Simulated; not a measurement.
# Single-point calculation, with input and output: TiO

The run: single-point calculation of TiO (P3m1, 4 atoms in the cell). Method and program: DFT PBEsol, scalar-relativistic, plane waves, PAW, no spin polarisation.

The structure derives from a Materials Project entry. It belongs to a series of runs on one base structure; here: input fault: two atoms' positions swapped. Figures and captions count atoms from 1; the log counts them from 0 in places.

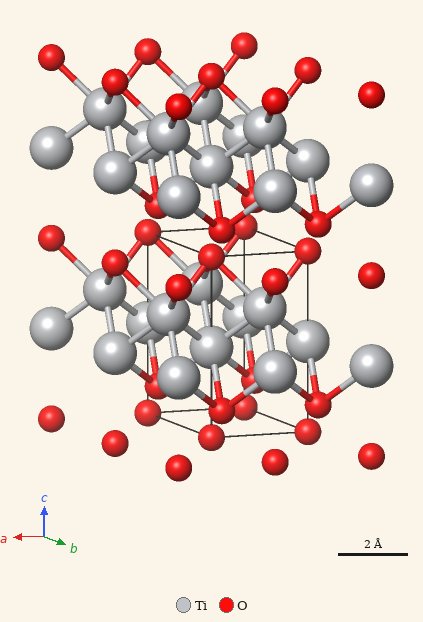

Fig. 1: The structure (ball-and-stick view of the cell of the calculation, repeated 2 × 2 × 2, seen at an oblique angle).

Summary

| quantity | value |
| --- | --- |
| outcome | converged |
| space group (tolerance 0.01 Å) | P3m1 (156) |
| electrons treated | 36 |
| free energy | −6065.1699 eV |
| Fermi energy | 14.124 eV |
| gap on the k-point mesh | none (metallic) |
| pressure | 24.22 GPa |
| largest force (length of the vector) | 12.928 eV/Å |
| hardware | 1 thread of Intel Xeon @ 2.50GHz (Skylake/Cascade Lake), 192 GiB of memory available, shared host |
| wall time | 27 s |
| peak memory | 0.55 GiB |

The cell is under a pressure of 24 GPa at this level, so it is not at its volume of zero pressure.

The input
```yaml
crystal:
  lattice:
    - [2.8516080131, 0.0, 0.0]
    - [-1.4258040066, 2.469564981, 0.0]
    - [0.0, 0.0, 5.567503]
  atoms:
    - { symbol: Ti, position: [0.0, 0.0, 0.5] }
    - { symbol: Ti, position: [0.6666666667, 0.3333333333, 0.75] }
    - { symbol: O, position: [0.0, 0.0, 0.0] }
    - { symbol: O, position: [0.3333333333, 0.6666666667, 0.25] }
basis:
  ecutwfc: 420
kpoints:
  mp_grid: { grid: [18, 18, 8] }
hamiltonian:
  xc: pbesol
scf:
  occupations: { method: gaussian, width: 0.1 }
  max_iter: 88
output:
  forces: true
  stress: true
  eigenvalues: true
```

Command:
```bash
dft run input.yaml --threads 1 --pin off --max-ram 2560MiB --backend cpu --events-out ev --progress --plain --runs-dir out
```

What the program printed
```
Engine: dft, x86_64-unknown-linux-gnu
Pseudopotentials: kind: paw
Pseudopotential: Ti, paw, valence charge 12, recommended cutoff 420 eV (normal), Ti.paw
Pseudopotential: O, paw, valence charge 6, recommended cutoff 420 eV (normal), O.paw
Functional definition: PBEsol
  exchange = pbesol_x
  correlation = pbesol_c
Crystal: 4 atoms, lattice volume = 39.208 Å³
Basis set: ecut = 420 eV, 799 PW (Γ), exchange–correlation on 40×40×80 points (8 copies of the dense FFT grid, shifted against one another)
Bands: 22, of which v1, the nominal top of the filled ones, is band 18 counted from 1 (17 counted from 0)
Symmetry: 6 space group operations
Space group: P3m1 (ITA 156), of the structure as read, at distance tolerance 3.4e-5 Å
k-points: 266 of 2592 (time reversal used)
Non-local potential: Ti, projectors of the file, l = 0: 3, l = 1: 2, l = 2: 3, l = 3: 1
Non-local potential: O, projectors of the file, l = 0: 2, l = 1: 2, l = 2: 1
PAW form: soft (Blöchl's): semilocal exchange-correlation on the pseudo side does not see the compensation charge
PAW frozen core: Ti, regenerated for the run's functional, and the local potential with it (the file was generated under x = pbe(κ = 0.804, μ = 0.2195149727645171), c = pbe(β = 0.06672455060314922))
PAW frozen core: O, regenerated for the run's functional, and the local potential with it (the file was generated under x = pbe(κ = 0.804, μ = 0.2195149727645171), c = pbe(β = 0.06672455060314922))
PAW one-centre angular grid: Ti, 590 points (default); XC on 64 Gauss nodes
PAW one-centre angular grid: O, 110 points (default); XC on 64 Gauss nodes
Initial density: superposition of atomic densities (neutral atoms: chi_scale 0, normalization atom), corrected by the library's trained network
Initial wavefunctions: pseudopotential atomic-orbital guess
Functional: x = pbesol(κ = 0.804, μ = 0.12345679012345678), c = pbesol(β = 0.046)
SCF iter   1: F=—  HF=-6065.251980 eV  |F-HF|=—  |Δ(HF+E_count)|=         —  Δρ=2.82e-2  dr2=5.02e-1  ethr=1.77e-3  ⟨swp⟩=4.8  Hψ=24660  notcnv=0
preconditioner: auto → Kerker (q_TF=auto, 2.690 Å⁻¹)  [metal: Δε(μ)=0.001 eV  Ē_g=7.393 eV  σ=0.100 eV  W_gap=0.01  n_scr=10 (ndim 8)  ℏωp=26.5 eV  f_vac=0.004  D(μ)=2.92/eV (n_scr^D=36)]
SCF iter   2: F=—  HF=-6065.192166 eV  |F-HF|=—  |Δ(HF+E_count)|=   5.98e-2  Δρ=1.30e-2  dr2=1.26e-1  ethr=1.39e-3  ⟨swp⟩=2.0  Hψ=8972  notcnv=0
SCF iter   3: F=—  HF=-6065.171271 eV  |F-HF|=—  |Δ(HF+E_count)|=   2.09e-2  Δρ=2.83e-3  dr2=6.53e-3  ethr=3.49e-4  ⟨swp⟩=2.8  Hψ=8957  notcnv=0
SCF iter   4: F=—  HF=-6065.169967 eV  |F-HF|=—  |Δ(HF+E_count)|=   1.30e-3  Δρ=7.94e-4  dr2=4.55e-4  ethr=1.81e-5  ⟨swp⟩=2.4  Hψ=8486  notcnv=0
SCF iter   5: F=—  HF=-6065.169897 eV  |F-HF|=—  |Δ(HF+E_count)|=   6.94e-5  Δρ=2.66e-4  dr2=5.21e-5  ethr=1.26e-6  ⟨swp⟩=2.2  Hψ=8356  notcnv=0
SCF iter   6: F=—  HF=-6065.169858 eV  |F-HF|=—  |Δ(HF+E_count)|=   3.87e-5  Δρ=9.35e-5  dr2=5.18e-6  ethr=1.45e-7  ⟨swp⟩=2.1  Hψ=7487  notcnv=0
SCF iter   7: F=—  HF=-6065.169858 eV  |F-HF|=—  |Δ(HF+E_count)|=   5.98e-8  Δρ=3.26e-5  dr2=6.78e-7  ethr=1.44e-8  ⟨swp⟩=2.0  Hψ=8279  notcnv=0
SCF iter   8: F=-6065.169859 eV  HF=-6065.169859 eV  |F-HF|=5.09e-9  |Δ(HF+E_count)|=   3.01e-8  Δρ=8.58e-6  dr2=2.68e-8  ethr=2.78e-10  ⟨swp⟩=5.9  Hψ=24400  notcnv=0
SCF 1 converged in 8 iterations: F = -6065.169859 eV  dr2 = 2.68e-8
  greatest PAW one-centre occupation: 0.999 electrons in one spin orbital (limit 2), on the Ti atom at site 1 (counted from 0), in its partial waves of l = 0
```

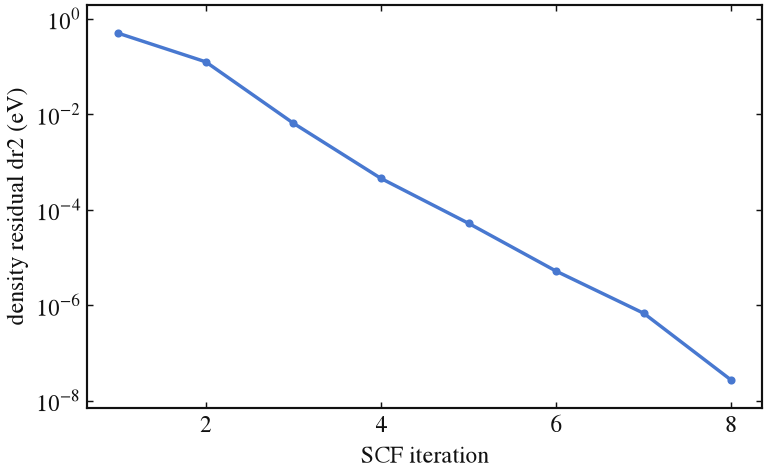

Fig. 2: Convergence of the self-consistent field: density residual dr2 against the SCF iteration. The residual falls at every step.

```
SCF converged after 8 iterations
Free energy (F): -6065.169859 eV
Harris-Foulkes:  -6065.169859 eV  (|F-HF|=5.09e-9)
Internal energy: -6065.153869 eV  (E = F + TS)
E sigma→0 (E₀):  -6065.161864 eV
Entropy (-TS):   -0.015990 eV (-3.997 meV/atom)
Fermi energy:    14.124211 eV
--- Per-component energies (eV) ---
  E_band       = -217.970276
  E_kinetic    = 909.356810
  E_local      = -2094.130572  (includes V_loc(G=0)·N_el)
  E_nonlocal   = 120.720306
  E_hartree    = 849.874539
  E_xc         = -343.257898
  E_vxc        = -435.667102  (∫ρ·V_xc dr)
  E_paw        = -2352.548652  (= ΣΔE_a)
  E_vpaw       = -418.004548  (= ΣTr[D̂ρ^β])
  E_aug_tail   = 0.004670  (compensation charges beyond the density's cutoff)
  E_ewald      = -3155.522416
  E_core_change = 0.349344  (= ΣΔE_core)
  E_smearing   = -0.015990  (= −TS)
  E_closure    = 0.000000  (closes the sum)
  Σ components = -6065.169859   (vs F -6065.169859, Δ=0.00e0)
--- Forces (eV/Å), atoms counted from 1 ---
  atom   1  Ti     0.00000000     0.00000000   -12.92755907
  atom   2  Ti    -0.00000000    -0.00000000    12.54126369
  atom   3  O     -0.00000000    -0.00000000    -6.40342860
  atom   4  O     -0.00000000    -0.00000000     6.78960224
  max |Σ_I F_I| component: 1.22e-4 eV/Å
--- Stress (GPa, compression-positive) ---
       26.138800       0.000000      -0.000000
       -0.000000      26.138800      -0.000000
       -0.000000      -0.000000      20.396291
  P = ⅓ Tr σ = 24.2246 GPa (242.246 kbar)
--- Band table (eV; the first three rows and the last of 266) ---
  k-point 0: bands = ["-42.5810", "-41.1546", "-19.1441", "-18.6176", "-18.6176", "-17.4356", "-17.4356", "-17.4140", "-4.9419", "-2.1862", "8.3729", "10.3846", "11.3682", "11.3682", "12.3918", "12.3918", "13.7823", "14.1208", "14.1614", "14.1614", "14.4295", "14.4295"]
  k-point 1: bands = ["-42.5810", "-41.1547", "-19.1426", "-18.6176", "-18.6176", "-17.4357", "-17.4357", "-17.4163", "-4.9233", "-2.2133", "8.4101", "10.3602", "11.3873", "11.3873", "12.3403", "12.3403", "13.4910", "14.0938", "14.0938", "14.4573", "14.5620", "14.5620"]
  k-point 2: bands = ["-42.5809", "-41.1547", "-19.1388", "-18.6175", "-18.6175", "-17.4357", "-17.4357", "-17.4220", "-4.8769", "-2.2799", "8.5063", "10.2891", "11.4413", "11.4413", "12.2115", "12.2115", "13.1871", "14.0257", "14.0257", "14.7847", "14.7847", "14.8747"]
  k-point 265: bands = ["-41.8040", "-41.6908", "-19.5450", "-19.5168", "-19.4548", "-17.4824", "-17.1498", "-17.1199", "-2.9352", "-2.9314", "8.9056", "9.0168", "9.0714", "11.3691", "11.6808", "12.9243", "12.9479", "14.2710", "14.9122", "15.2478", "16.6487", "17.0163"]
```

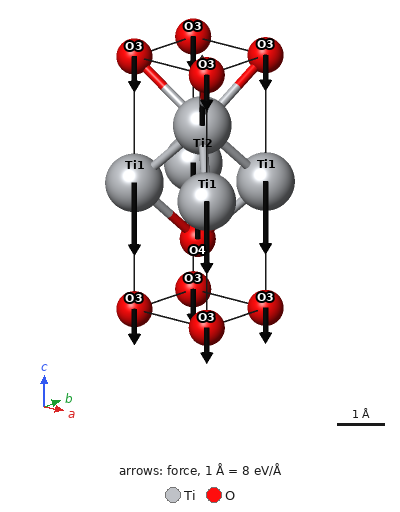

Fig. 3: Forces on the atoms as black arrows (ball-and-stick view of the cell of the calculation, seen at an oblique angle; atoms are numbered from 1 in the order of the input). The largest act on Ti1 (12.93 eV/Å); Ti2 (12.54 eV/Å); O4 (6.79 eV/Å); O3 (6.40 eV/Å). The geometry is not a stationary point of this energy.
